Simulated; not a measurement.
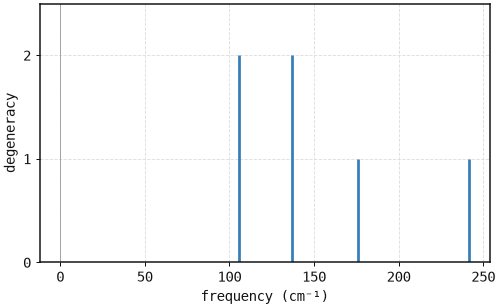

The plot gives the computed zone-centre optical phonon frequencies (the three acoustic modes are left out).

Computed with an electronic-structure code: harmonic phonon frequencies at the zone centre with atoms at rest in the given cell, without the long-range term of polar modes, the three translations left out, imaginary frequencies are negative; plane waves with PAW datasets, Γ-centred k mesh. Level: PBE, no spin polarisation.

### For which of these solids was it computed?
A. SnSe₂, P-3m1 (No. 164), 30.3 Å³/atom
B. P, Cmce (No. 64), 21.3 Å³/atom
C. Sn, I4_1/amd (No. 141), 28.5 Å³/atom

A, SnSe₂: modes from 105.9 to 241.6 cm⁻¹. The others give: P, modes from 125.4 to 457.6 cm⁻¹; Sn, modes from 40.5 to 118.3 cm⁻¹.

For P, limits of the calculation: a crossing between the sampled k points may be missed; weakly bound, no dispersion correction.

For Sn, limits of the calculation: metal sensitive to the k mesh.

For SnSe₂, limits of the calculation: response not fully shown to be converged on the k mesh; weakly bound, no dispersion correction.

Time and hardware: 3 timed runs behind this (PBE phonon) needed 3.7 to 10 min of wall time each, on one thread of AMD EPYC (Zen 3) or Intel Xeon at 2.5 GHz (Skylake/Cascade Lake). The hosts were shared, and the program was a development build.
